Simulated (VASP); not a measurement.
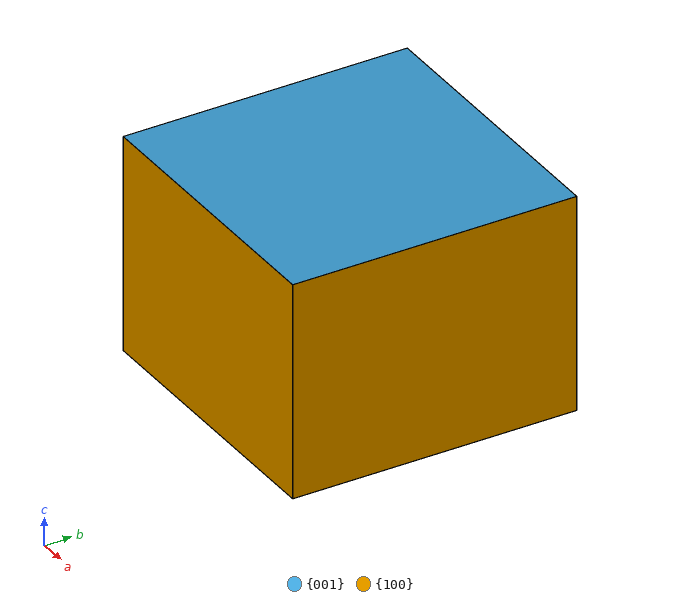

VIr, space group P4/mmm (No. 123), a = 2.770 Å, b = 2.770 Å, c = 3.651 Å, α = 90.00°, β = 90.00°, γ = 90.00°. BFDH (Bravais–Friedel–Donnay–Harker) growth shape, computed from the cell and space group alone: each face lies at a distance from the centre proportional to 1/d(hkl), with d taken for the first order that the space group does not extinguish. It ignores bonding, solvent and kinetics. Origin: an entry of the Crystallography Open Database, as set up for an electronic-structure calculation. Forms under 0.4 % of the area are left out.

**How many faces does the whole crystal have, by form?**

6 faces: 4 of {100} and 2 of {001}.

**Which form makes up most of the surface, and how much?**

{100}, with 4 faces and about 60 % of the area; its spacing is d = 2.770 Å.

**List the forms with their spacings and shares.**

```json
{"form": "{100}", "faces": "4", "d (Å)": "2.770", "share of area (%)": "60.3"}
{"form": "{001}", "faces": "2", "d (Å)": "3.651", "share of area (%)": "39.7"}
```

The PBE single point behind this (2 atoms in its input) took 67 s of wall time on one MPI rank of Intel Xeon Platinum 8488C (Sapphire Rapids). Command: `mpirun -np 1 vasp_std > vasp.out`. The host was shared with other jobs.
